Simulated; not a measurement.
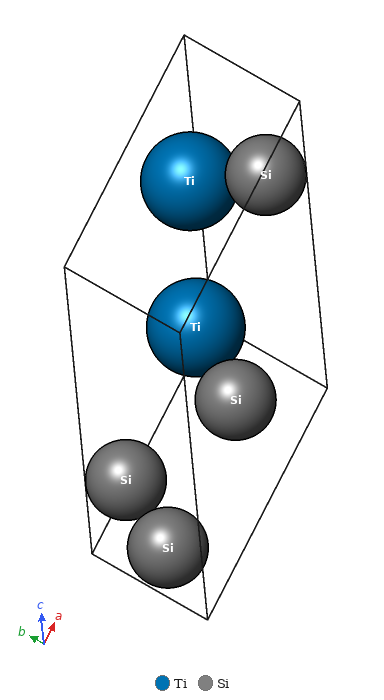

An orthographic spheres-only view of the structure, slightly off an axis. One simulation cell is framed, with atoms on its boundary repeated.

The program read this input:
```yaml
crystal:
  lattice:
    - [0.0, 4.1351811263, 4.279597607]
    - [2.4038689094, 0.0, 4.279597607]
    - [2.4038689094, 4.1351811263, 0.0]
  atoms:
    - { symbol: Ti, position: [0.75, 0.75, 0.75] }
    - { symbol: Ti, position: [0.5, 0.5, 0.5] }
    - { symbol: Si, position: [0.0868244591, 0.4131755409, 0.0868244591] }
    - { symbol: Si, position: [0.4131755409, 0.0868244591, 0.4131755409] }
    - { symbol: Si, position: [0.1631755409, 0.8368244591, 0.1631755409] }
    - { symbol: Si, position: [0.8368244591, 0.1631755409, 0.8368244591] }
basis:
  ecutwfc: 420
kpoints:
  mp_grid: { grid: [10, 10, 10] }
  band_path:
    path:
      - [[0.0, 0.0, 0.0], [0.5, 0.0, 0.5], [1.0, 0.5, 0.5], [0.5, 0.5, 0.0], [0.0, 0.0, 0.0], [0.0, 0.41336158, 0.41336158]]
      - [[1.0, 0.58663842, 0.58663842], [1.0, 0.5, 0.5]]
      - [[0.5, 0.0, 0.5], [0.5, 0.24439435, 0.74439435]]
      - [[0.5, 0.75560565, 0.25560565], [0.5, 0.5, 0.0]]
    npoints: 14
hamiltonian:
  xc: pbe
scf:
  occupations: { method: gaussian, width: 0.1 }
  n_extra_bands: 15
output:
  forces: true
  stress: true
  eigenvalues: true
  populations: true
  dos: { projected: true, de: 0.02, nscf_kmesh: { grid: [15, 15, 15] } }
  bader: true
```
Run as:
```sh
dft run input.yaml --threads 2 --pin off --max-ram 5120MiB --backend cpu --events-out ev --progress --plain --runs-dir out
```

Setup: DFT PBE, scalar-relativistic, plane waves, PAW; plane-wave cutoff 420 eV, a 10×10×10 grid in reciprocal space, Gaussian smearing of 0.1 eV, no spin polarisation.

List the Bader charges.

Answer. Ti +1.15 e; Si -0.58 e.

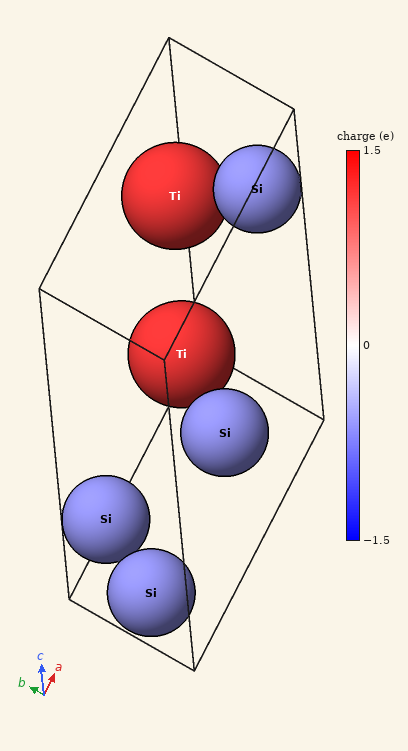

The atoms coloured by those charges.

Starting structure: a structure as deposited in the Crystallography Open Database. Earlier steps of the study, as a rule a relaxation of our own, may have changed the cell and positions, so they can lie some per cent off the listed ones. It went into a calculation with the program.
